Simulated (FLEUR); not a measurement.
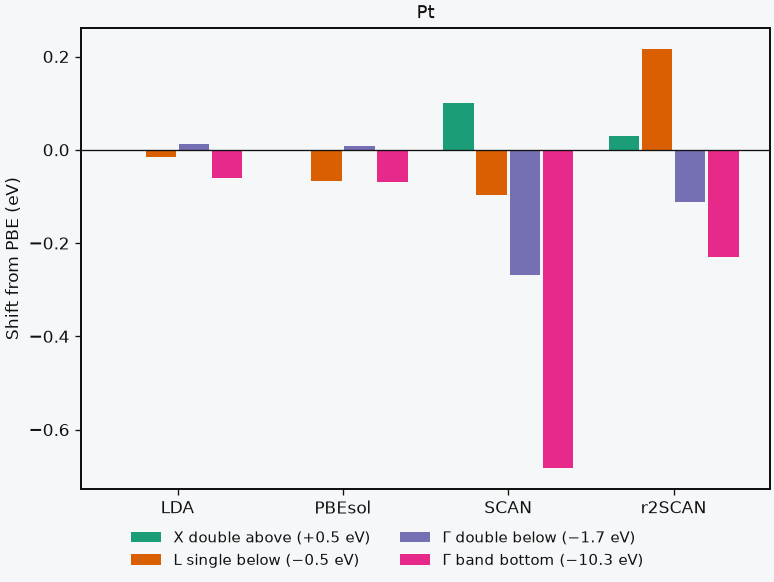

Levels near the Fermi level of fcc Pt, space group Fm-3m, 1 atom in the primitive cell (cubic a = 3.922 Å), a metal, by five methods on one cell, as shifts from PBE. Each level is counted from the Fermi level of its run and named by k point, degeneracy (spin aside) and side; the legend gives its PBE energy; the band bottom is the lowest valence level above the core-like shells.

**Which method departs most from PBE, and how?**

SCAN: it moves X double above by +0.10 eV, L single below by −0.10 eV, Γ double below by −0.27 eV and Γ band bottom by −0.68 eV. At these levels the other methods stay within 0.23 eV of PBE.

**How does the occupied bandwidth compare?**

The Fermi level lies 10.34 eV (LDA), 10.28 eV (PBE), 10.35 eV (PBEsol), 10.96 eV (SCAN) and 10.51 eV (r2SCAN) above the band bottom.

```csv
method,X double above (eV),L single below (eV),Γ double below (eV),Γ band bottom (eV)
LDA,0.48,−0.54,−1.65,−10.34
PBE,0.48,−0.52,−1.66,−10.28
PBEsol,0.48,−0.59,−1.65,−10.35
SCAN,0.58,−0.62,−1.93,−10.96
r2SCAN,0.51,−0.31,−1.77,−10.51
```

Settings. LDA: all-electron, 12×12×12 k mesh, Fermi-Dirac smearing of 0.05 eV (FLEUR MaX-R8.1 (later development tree)). PBE: all-electron, 12×12×12 k mesh, Fermi-Dirac smearing of 0.05 eV (FLEUR). PBEsol: all-electron, 12×12×12 k mesh, Fermi-Dirac smearing of 0.05 eV (FLEUR MaX-R8.1 (later development tree)). SCAN: all-electron, 12×12×12 k mesh, Fermi-Dirac smearing of 0.05 eV (FLEUR). r2SCAN: all-electron, 12×12×12 k mesh, Fermi-Dirac smearing of 0.05 eV (FLEUR). No run carries moments or holds spin-orbit coupling.

Spin-orbit coupling is left out, which matters for Pt. SCAN and r2SCAN: the meta-GGA is that of a development version, with a GGA for the radial functions and cores and without core tails. The Fermi levels are those of this mesh and smearing.

Wall times: LDA band structure, 13 s; r2SCAN equation of state, 20 s; PBE single point, 20 s; SCAN band structure, 20 s; PBEsol single point, 25 s. They ran on one thread of various Arm Neoverse and Intel Xeon processors. Launch command of the longest: `inpgen -f crystal.txt -profile fastHighL; fleur_MPI`. Each time covers all that its run computed. The hosts were shared with other jobs.
